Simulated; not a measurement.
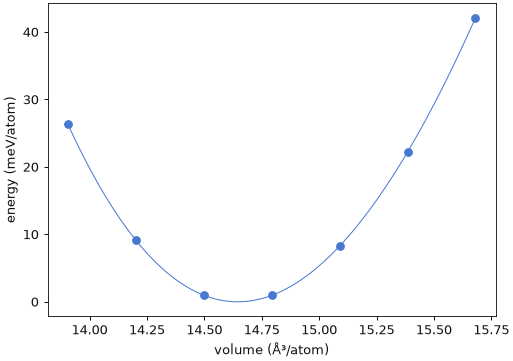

The plot gives the computed energy against volume for HfN, space group F-43m (No. 216).

The given structure:
```
CELL_PARAMETERS angstrom
0.00000 2.45482 2.45482
2.45482 0.00000 2.45482
2.45482 2.45482 0.00000
ATOMIC_POSITIONS crystal
Hf 0.00000 0.00000 0.00000
N 0.25000 0.25000 0.25000
```

Computed with an electronic-structure code: plane-wave DFT, no spin polarisation; energies at scaled volumes of the given cell, shape and fractions fixed, counted from the fit's minimum, third-order Birch-Murnaghan fit. Level: PBE0.

| setting | value |
| --- | --- |
| k mesh | 6×6×6 |
| occupations | Fermi–Dirac |
| smearing width | 0.05 eV |
| potentials | built-in PAW |
| wave cutoff | 420 eV |
| density cutoff | 1680 eV |

This calculation gives: equilibrium volume 14.64 Å³/atom and bulk modulus 207 GPa.

Now the level changes from PBE0 to PBEsol. The second calculation uses k mesh 9×9×9. How do these quantities change?

The equilibrium volume falls from 14.64 to 14.41 Å³/atom (−1.6 %) and the bulk modulus falls from 207 to 201 GPa (−2.9 %).

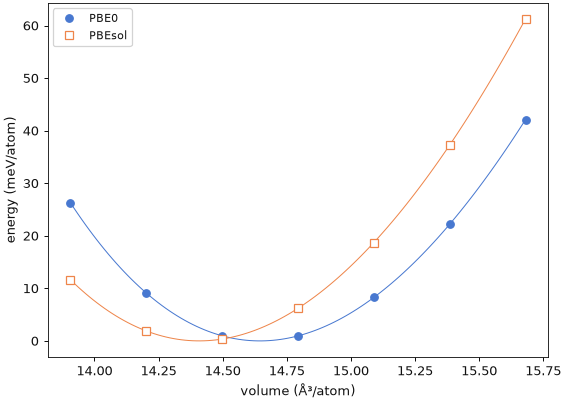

The two results together.

V0 and the bulk modulus come from third-order Birch–Murnaghan fits.

Wall-clock times with 2 atoms in the input: PBEsol single point (7 runs), 3.3 to 5.2 s each; PBEsol equation of state, 29 s; PBE0 single point (7 runs), 69 to 84 s each; PBE0 equation of state, 8.7 min. They ran on 2 threads of Intel Xeon at 2.5 GHz (Skylake/Cascade Lake). Each time covers all that its run computed. The hosts were shared with other jobs. The program was a development build.
